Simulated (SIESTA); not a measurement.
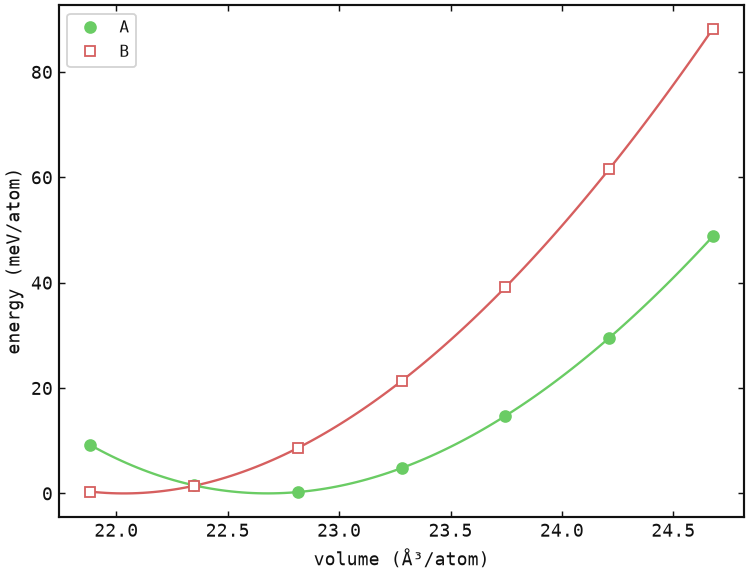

The figure compares two calculations of the energy against volume, each curve from its own zero. The first is for Zr, space group P6_3/mmc (No. 194).

The cell holds 2 atoms.

Computed with SIESTA 5.4.2: DFT in numerical atomic orbitals with pseudopotentials, no spin polarisation; energies at scaled volumes of the given cell, shape and fractions fixed, counted from the fit's minimum, third-order Birch-Murnaghan fit. Level: LDA.

```csv
setting,value
k mesh,9×9×5
occupations,Fermi–Dirac
smearing width,0.05 eV
potentials,"PseudoDojo 0.4 standard, converted to PSML, two zetas on semicore shells"
program settings,"basis DZP, mesh cutoff 800 Ry"
```

In the second, the level changes from LDA to PBEsol.

Which of A and B is the second calculation, and what did the change do?

A. The equilibrium volume rises from 22.03 to 22.68 Å³/atom (+3.0 %) and the bulk modulus falls from 105 to 100 GPa (−4.8 %).

For both, limits of the calculation: mulliken charges of long orbitals; shape and atomic fractions are frozen while scaling, which makes layered, chain and framework solids too stiff.

V0 and the bulk modulus come from third-order Birch–Murnaghan fits.

Wall times with 2 atoms in the input: PBEsol single point (7 runs), 73 to 93 s each; LDA single point (7 runs), 2.6 to 3.5 min each; PBEsol equation of state, 9.5 min; LDA equation of state, 20 min. They ran on one thread of Intel Xeon Platinum 8375C (Ice Lake) or Intel Xeon at 2.5 GHz (Skylake/Cascade Lake). Each time covers all that its run computed. The hosts were shared with other jobs.
